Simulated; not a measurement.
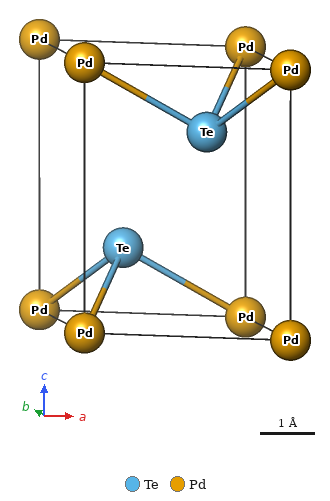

Lattice vibrations of solid Te₂Pd, at the zone centre. Style: ball-and-stick. Shown: the cell of the calculation, slightly off an axis.

The calculation used DFT PBEsol, scalar-relativistic, plane waves, PAW.

The input:
```yaml
crystal:
  lattice:
    - [4.0402132313, 0.0, 0.0]
    - [-2.0201066157, 3.498927295, 0.0]
    - [0.0, 0.0, 5.0733076487]
  atoms:
    - { symbol: Te, position: [0.3333333333, 0.6666666667, 0.2674857531] }
    - { symbol: Te, position: [0.6666666667, 0.3333333333, 0.7325142469] }
    - { symbol: Pd, position: [0.0, 0.0, 0.0] }
basis:
  ecutwfc: 420
kpoints:
  mp_grid: { grid: [12, 12, 8] }
hamiltonian:
  xc: pbesol
scf:
  occupations: { method: fermi_dirac, width: 0.15 }
output:
  eigenvalues: true
phonons:
  method: dfpt
  eigenvectors: true
```

Run as
```bash
dft run input.yaml --threads 1 --pin off --max-ram 4096MiB --backend cpu --events-out ev --progress --plain --runs-dir out
```

The frequencies depend somewhat on the k-mesh and the smearing.

List the optical modes.

Answer. The calculation's cell holds 3 atoms, so there are 6 optical modes, in 4 levels. The optical modes span E_g + A₁g + A₂u + E_u. No level is unstable.

| level | symmetry | frequency (cm⁻¹) | activity |
| --- | --- | --- | --- |
| 1 | E_g | 80 | Raman-active |
| 2 | A₁g | 134 | Raman-active |
| 3 | A₂u | 170 | infrared-active |
| 4 | E_u | 183 | infrared-active |

In this calculation the crystal has no gap, so free carriers would screen its infrared response.

The modes drawn as arrows (one member of each degenerate set):

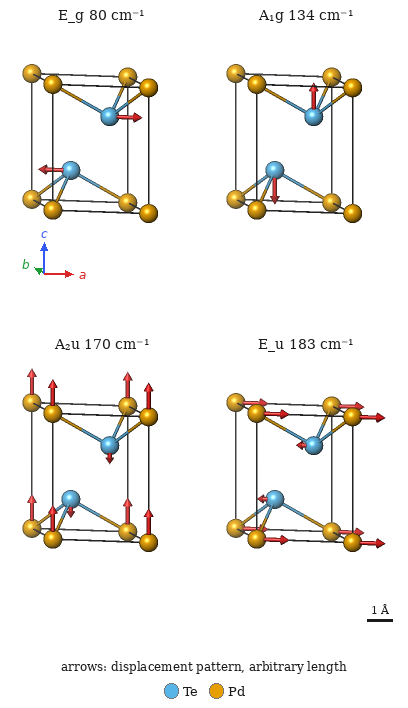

The PBEsol phonon run behind this took 4.9 min of wall time on one thread of Arm Neoverse V2, with a peak memory of 2.2 GiB. The host was shared, and the program was a development build.
